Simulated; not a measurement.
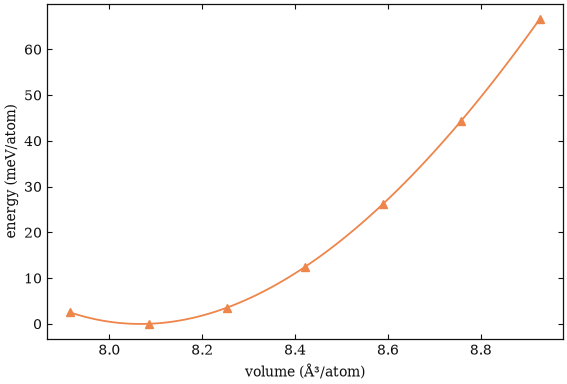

The plot gives the computed energy against volume.

How it was computed, with an electronic-structure code: all-electron LAPW DFT, no spin polarisation; energies at scaled volumes of the given cell, shape and fractions fixed, counted from the fit's minimum, third-order Birch-Murnaghan fit. Level: LDA.

### For which of these solids was it computed?
A. GaP, P6_3mc (No. 186)
B. TiSi, Cmmm (No. 65)
C. AlN, Fm-3m (No. 225)

C, AlN: energy from 0.03 meV/atom to 66.55 meV/atom, V0 8.067 Å³/atom, B0 276 GPa. The others give: TiSi, energy from 0.16 meV/atom to 81.93 meV/atom, V0 13.82 Å³/atom, B0 154 GPa; GaP, energy from 0.33 meV/atom to 42.41 meV/atom, V0 19.58 Å³/atom, B0 89.8 GPa.

For GaP, limits of the calculation: the atomic fractions, and in a volume scan the shape, are frozen while scaling, which makes layered, chain and framework solids too stiff.

For TiSi, limits of the calculation: the atomic fractions, and in a volume scan the shape, are frozen while scaling, which makes layered, chain and framework solids too stiff.

Timing: 3 timed runs behind this (LDA equation of state; inputs of 2 to 4 atoms) took 21 s to 2.3 min of wall time each, on 1 to 2 threads of various Arm Neoverse and Intel Xeon processors. The hosts were shared, and the program was a development build.
